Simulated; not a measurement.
## Run report: TiRh$_{3}$, band-structure calculation (part 1 of 2)

- system: TiRh$_{3}$ (Pm-3m, 4 atoms in the cell)
- method: DFT, LDA, PAW with the program's default frozen-core files, scalar-relativistic, no spin polarisation

The structure derives from an entry of the Crystallography Open Database. It belongs to a series of runs on one base structure; here: PAW files in place of LAPW. Figures and captions count atoms from 1; the log counts them from 0 in places.

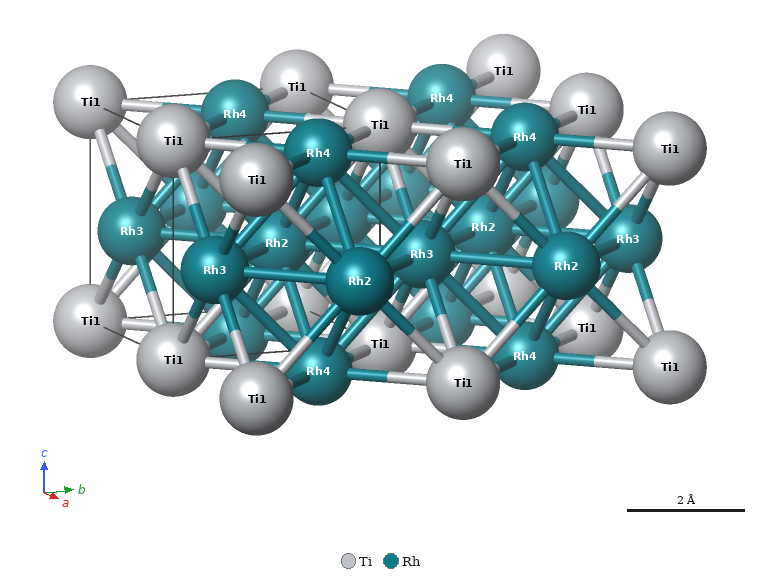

Fig. 1: The structure (ball-and-stick view of the cell of the calculation, repeated 2 × 2 × 1, seen slightly off an axis; atoms are numbered from 1 in the order of the input). An atom can appear more than once, as a periodic image. Near neighbours in the periodic cell (some may lie outside the picture): Ti has 12 Rh at 2.70 Å; Rh has 8 Rh at 2.70 Å and 4 Ti at 2.70 Å.

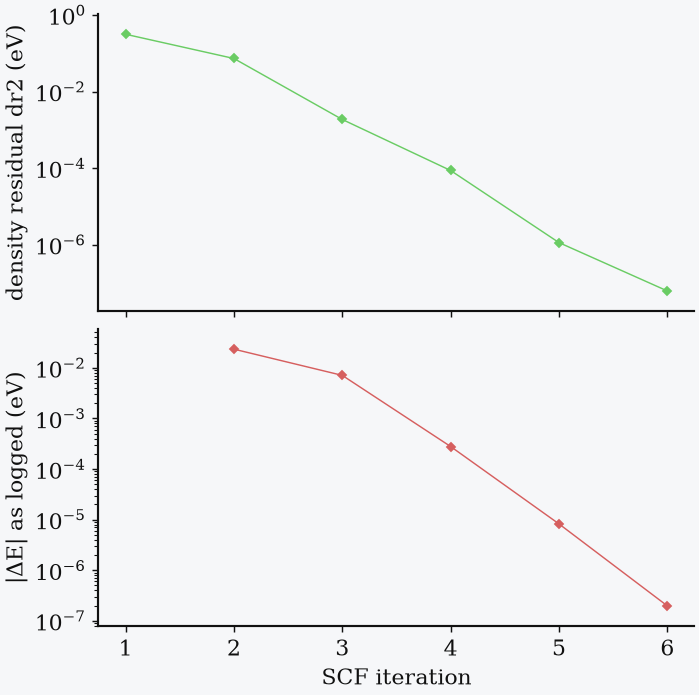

Fig. 2: Convergence of the self-consistent field: density residual dr2 and size of the energy change against the SCF iteration. The residual falls at every step.

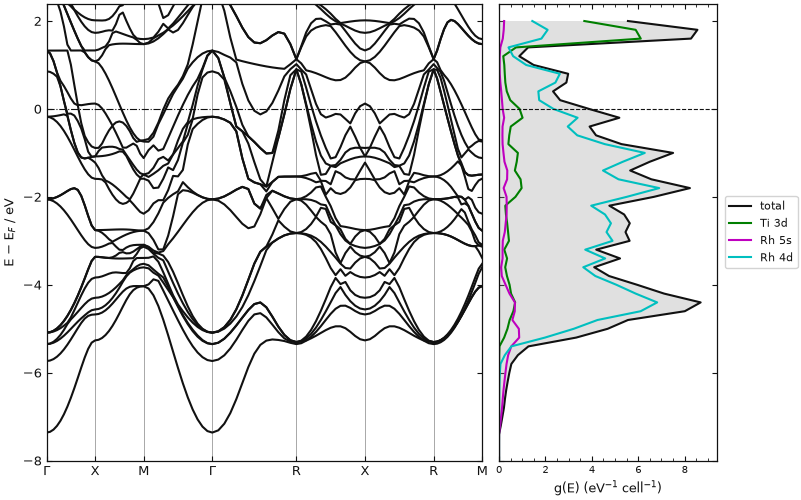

Fig. 3: Band structure along Γ–X–M–Γ–R–X–R–M and density of states (projected on Löwdin-orthogonalised atomic shells), with energies from the Fermi level. Bands cross the Fermi level: a metal at this level of theory.

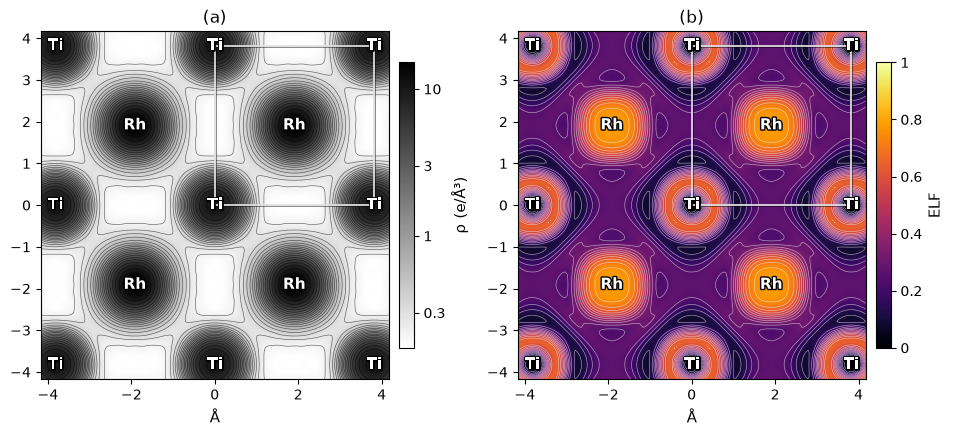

Fig. 4: (a) valence pseudo-density; (b) ELF on the (001) plane of the conventional cell. The section cuts through Ti and Rh sites. Ti–Rh (2.70 Å): ρ at the midpoint is about 0.31 e/Å³; the ELF is about 0.30 at the midpoint; no localised pair between them. Away from the nuclei the density in this plane falls to 0.17 e/Å³ at its lowest. The strong features right at Ti and Rh lie inside the PAW spheres (semicore, d or f shells) and say nothing about bonding. In a PAW calculation such maps are meaningful between the atoms, not at the nuclei.

The input and output of the run follow.

Input
```yaml
crystal:
  lattice:
    - [3.822, 0.0, 0.0]
    - [0.0, 3.822, 0.0]
    - [0.0, 0.0, 3.822]
  atoms:
    - { symbol: Ti, position: [0.0, 0.0, 0.0] }
    - { symbol: Rh, position: [0.0, 0.5, 0.5] }
    - { symbol: Rh, position: [0.5, 0.0, 0.5] }
    - { symbol: Rh, position: [0.5, 0.5, 0.0] }
kpoints:
  mp_grid: { grid: [10, 10, 10] }
  band_path:
    path:
      - [0.0, 0.0, 0.0]
      - [0.0, 0.5, 0.0]
      - [0.5, 0.5, 0.0]
      - [0.0, 0.0, 0.0]
      - [0.5, 0.5, 0.5]
      - [0.0, 0.5, 0.0]
      - [0.5, 0.5, 0.5]
      - [0.5, 0.5, 0.0]
    npoints: 14
scf:
  occupations: { method: fermi_dirac, width: 0.03 }
hamiltonian:
  xc: lda
  pseudopotentials: { kind: paw }
output:
  forces: true
  stress: true
  eigenvalues: true
  efg: { contact_densities: true }
  populations: true
  bader: true
  dos: { projected: true, de: 0.2, e_range: [-14, 8] }
  write_density: true
  write_potential: true
  elf: true
  volumetric_format: npy
```

Launched with:
```bash
dft run input.yaml --threads 1 --pin off --max-ram 4096MiB --backend cpu --events-out ev --progress --plain --runs-dir out
```

Output
```
Rh: output.efg is read without spin–orbit coupling, which moves field gradients at and beside such atoms by some per cent and up to a factor of two; PAW files take it under magnetization.noncollinear and magnetization.spin_orbit
Engine: dft, aarch64-unknown-linux-gnu
Pseudopotentials: kind: paw
Pseudopotential: Ti, paw, valence charge 12, recommended cutoff 420 eV (normal), Ti.paw
Pseudopotential: Rh, paw, valence charge 17, recommended cutoff 420 eV (normal), Rh.paw
Functional definition: SPW92
  exchange = slater_x
  correlation = pw_c
Crystal: 4 atoms, lattice volume = 55.831 Å³
Basis set: ecut = 420 eV, 1045 PW (Γ)
Bands: 38, of which v1, the nominal top of the filled ones, is band 32 counted from 1 (31 counted from 0)
Symmetry: 48 space group operations
Space group: Pm-3m (ITA 221), of the structure as read, at distance tolerance 3.8e-5 Å
k-points: 56 of 1000
Non-local potential: Ti, projectors of the file, l = 0: 3, l = 1: 2, l = 2: 3, l = 3: 1
Non-local potential: Rh, projectors of the file, l = 0: 3, l = 1: 2, l = 2: 2, l = 3: 1
PAW form: soft (Blöchl's): semilocal exchange-correlation on the pseudo side does not see the compensation charge
PAW frozen core: Ti, regenerated for the run's functional, and the local potential with it (the file was generated under x = pbe(κ = 0.804, μ = 0.2195149727645171), c = pbe(β = 0.06672455060314922))
PAW frozen core: Rh, regenerated for the run's functional, and the local potential with it (the file was generated under x = pbe(κ = 0.804, μ = 0.2195149727645171), c = pbe(β = 0.06672455060314922))
PAW one-centre angular grid: Ti, 590 points (default); XC on 64 Gauss nodes
PAW one-centre angular grid: Rh, 590 points (default); XC on 64 Gauss nodes
Initial density: superposition of atomic densities (neutral atoms: chi_scale 0, normalization atom), corrected by the library's trained network
Initial wavefunctions: pseudopotential atomic-orbital guess
Functional: x = slater, c = lda
SCF iter   1: F=—  HF=-21288.839659 eV  |F-HF|=—  |Δ(HF+E_count)|=         —  Δρ=1.95e-2  dr2=3.13e-1  ethr=1.77e-3  ⟨swp⟩=5.5  Hψ=6769  notcnv=0
preconditioner: auto → Kerker (q_TF=auto, 2.784 Å⁻¹)  [metal: Δε(μ)=0.037 eV  Ē_g=4.603 eV  σ=0.030 eV  W_gap=0.29  n_scr=18 (ndim 8)  ℏωp=27.7 eV  f_vac=0.000  D(μ)=3.44/eV (n_scr^D=32)]
SCF iter   2: F=—  HF=-21288.816296 eV  |F-HF|=—  |Δ(HF+E_count)|=   2.34e-2  Δρ=9.16e-3  dr2=7.28e-2  ethr=4.97e-4  ⟨swp⟩=1.9  Hψ=2649  notcnv=0  defer=14
SCF iter   3: F=—  HF=-21288.809194 eV  |F-HF|=—  |Δ(HF+E_count)|=   7.10e-3  Δρ=1.54e-3  dr2=1.86e-3  ethr=1.15e-4  ⟨swp⟩=2.0  Hψ=2534  notcnv=0  defer=65
SCF iter   4: F=—  HF=-21288.808915 eV  |F-HF|=—  |Δ(HF+E_count)|=   2.79e-4  Δρ=3.09e-4  dr2=8.64e-5  ethr=2.95e-6  ⟨swp⟩=2.3  Hψ=2682  notcnv=0  defer=65
SCF iter   5: F=—  HF=-21288.808907 eV  |F-HF|=—  |Δ(HF+E_count)|=   8.25e-6  Δρ=7.03e-5  dr2=1.13e-6  ethr=1.37e-7  ⟨swp⟩=1.9  Hψ=2321  notcnv=0  defer=65
SCF iter   6: F=-21288.808906 eV  HF=-21288.808906 eV  |F-HF|=2.14e-8  |Δ(HF+E_count)|=   1.98e-7  Δρ=1.12e-5  dr2=6.17e-8  ethr=1.59e-10  ⟨swp⟩=11.3  Hψ=13434  notcnv=0
SCF 1 converged in 6 iterations: F = -21288.808906 eV  dr2 = 6.17e-8
  greatest PAW one-centre occupation: 1.000 electrons in one spin orbital (limit 2), on the Rh atom at site 3 (counted from 0), in its partial waves of l = 0
NSCF: frozen V_eff on 99 k-points
SCF converged after 6 iterations
Free energy (F): -21288.808906 eV
Harris-Foulkes:  -21288.808906 eV  (|F-HF|=2.14e-8)
Internal energy: -21288.797230 eV  (E = F + TS)
E sigma→0 (E₀):  -21288.803068 eV
Entropy (-TS):   -0.011677 eV (-2.919 meV/atom)
Fermi energy:    20.182697 eV
--- Per-component energies (eV) ---
  E_band       = -423.297003
  E_kinetic    = 1995.531765
  E_local      = -5596.828903  (includes V_loc(G=0)·N_el)
  E_nonlocal   = 1090.960211
  E_hartree    = 2019.618500
  E_xc         = -760.754460
  E_vxc        = -959.062279  (∫ρ·V_xc dr)
  E_paw        = -11389.925008  (= ΣΔE_a)
  E_vpaw       = -993.128010  (= ΣTr[D̂ρ^β])
  E_aug_tail   = 0.002367  (compensation charges beyond the density's cutoff)
  E_ewald      = -8649.595100
  E_core_change = 2.193397  (= ΣΔE_core)
  E_smearing   = -0.011677  (= −TS)
  E_closure    = -0.000000  (closes the sum)
  Σ components = -21288.808906   (vs F -21288.808906, Δ=0.00e0)
--- Forces (eV/Å), atoms counted from 1 ---
  atom   1  Ti    -0.00000000    -0.00000000    -0.00000000
  atom   2  Rh     0.00000000     0.00000000     0.00000000
  atom   3  Rh     0.00000000    -0.00000000     0.00000000
  atom   4  Rh     0.00000000     0.00000000     0.00000000
  max |Σ_I F_I| component: 2.03e-28 eV/Å
--- Stress (GPa, compression-positive) ---
      -10.313263       0.000000       0.000000
        0.000000     -10.313263       0.000000
        0.000000       0.000000     -10.313263
  P = ⅓ Tr σ = -10.3133 GPa (-103.133 kbar)
--- PAW observables at the nuclei: V_zz in 10²¹ V/m², potentials from the cell's mean, atoms counted from 1 ---
  atom   1  Ti V_zz =    +0.000000   η = 0.0000   by run symmetry: forbidden
            electrostatic potential = -2539.347791 V   contact ρ = 56425.613427 e/Å³
  atom   2  Rh V_zz =    -2.784832   η = 0.0000   by run symmetry: allowed
            electrostatic potential = -7027.815148 V   contact ρ = 786624.741703 e/Å³
  atom   3  Rh V_zz =    -2.784832   η = 0.0000   by run symmetry: allowed
            electrostatic potential = -7027.815148 V   contact ρ = 786624.741703 e/Å³
  atom   4  Rh V_zz =    -2.784832   η = 0.0000   by run symmetry: allowed
            electrostatic potential = -7027.815148 V   contact ρ = 786624.741703 e/Å³
--- Band table (eV; the first three rows and the last of 56) ---
  k-point 0: bands = ["-58.0550", "-57.9476", "-57.9476", "-36.1251", "-26.2023", "-26.2023", "-26.2023", "-25.9127", "-25.9127", "-25.9127", "-25.7240", "-25.7240", "-25.7240", "-12.6726", "-12.6726", "-12.6726", "12.8222", "14.4496", "14.8339", "14.8339", "15.0945", "15.0945", "15.0945", "18.1268", "18.1268", "18.1268", "20.0063", "20.0063", "21.0385", "21.5101", "21.5101", "21.5101", "22.8671", "22.8671", "23.5302", "23.5302", "23.5302", "23.8055"]
  k-point 1: bands = ["-58.0526", "-57.9499", "-57.9476", "-36.1253", "-26.1956", "-26.1956", "-26.1912", "-25.9147", "-25.9147", "-25.9134", "-25.7360", "-25.7288", "-25.7288", "-12.6766", "-12.6735", "-12.6735", "12.9550", "14.5352", "14.8969", "14.9376", "15.1451", "15.1783", "15.1783", "18.0455", "18.1737", "18.1737", "19.9015", "20.0251", "20.9322", "21.0672", "21.0672", "21.5104", "22.6670", "22.7969", "22.9558", "22.9558", "23.4054", "23.5261"]
```

Time and hardware: the run behind this (4 atoms in its input) took 32 s of wall time on one thread of Arm Neoverse V1, with a peak memory of 0.43 GiB. The host was shared with other jobs. The program was a development build.
